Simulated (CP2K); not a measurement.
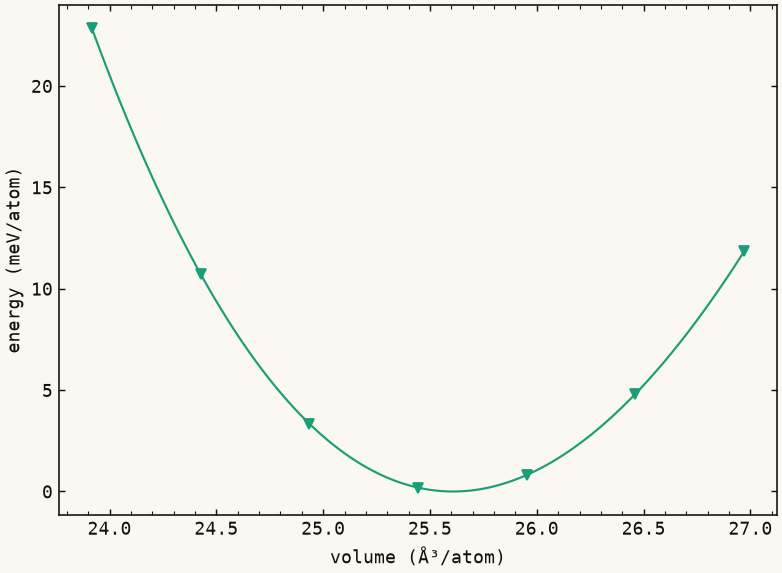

The plot gives the computed energy against volume for CdAs₂, space group I4_122 (No. 98).

Cell as given: a = 6.155 Å, b = 6.155 Å, c = 6.155 Å, α = 98.47°, β = 98.47°, γ = 134.85°; 6 atoms.

Calculation (CP2K 2026.2): DFT in Gaussian orbitals with a plane-wave density, no spin polarisation; energies at scaled volumes of the given cell, shape and fractions fixed, counted from the fit's minimum, third-order Birch-Murnaghan fit. Level: PBEsol.

k mesh 7×7×7; occupations Fermi–Dirac; smearing width 0.05 eV; potentials GTH PBE with UZH TZVP basis; density cutoff 6123 eV; program settings ngrids 5, basis sets Cd TZVP-MOLOPT-PBE-GTH-q12, basis sets As TZVP-MOLOPT-PBE-GTH-q5, cutoff ry 450 Ry, rel cutoff ry 60 Ry.

Tabulate the plotted points.

```tsv
volume (Å³/atom)	energy (meV/atom)
23.92	22.84
24.43	10.73
24.94	3.35
25.44	0.19
25.95	0.81
26.46	4.82
26.97	11.84
```

Caveats: shape and atomic fractions are frozen while scaling, which makes layered, chain and framework solids too stiff.

The PBEsol equation of state behind this (6 atoms in its input) needed 2.4 min on 4 threads of Arm Neoverse V2. The host was shared with other jobs.
